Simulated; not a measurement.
System: CdAu, space group Pm-3m (No. 221).

The given structure:
```yaml
crystal:
  lattice:
    - [3.34000, 0.00000, 0.00000]
    - [0.00000, 3.34000, 0.00000]
    - [0.00000, 0.00000, 3.34000]
  atoms:
    - { symbol: Cd, position: [0.50000, 0.50000, 0.50000] }
    - { symbol: Au, position: [0.00000, 0.00000, 0.00000] }
```

Method: volume and cell lengths of one structure relaxed by several density functionals; plane waves with PAW datasets, Γ-centred k mesh. All runs: no spin polarisation.

occupations Gaussian; smearing width 0.1 eV.

The space group named is that of the starting cell.

Predict the volume by functional. The cases: PBE; PBE+D3(BJ); LDA.

LDA gives 17.65 Å³/atom, PBE+D3(BJ) 18.54 Å³/atom and PBE 19.45 Å³/atom.

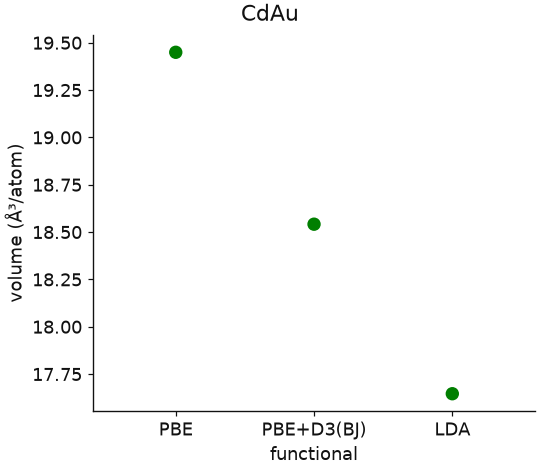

Cost: 3 of the runs behind this (inputs of 2 atoms) took 9.3 to 11 s of wall time each, on 1 to 2 threads of Arm Neoverse V2 or Intel Xeon Platinum 8559C (Emerald Rapids). The hosts were shared with other jobs. The program was a development build.
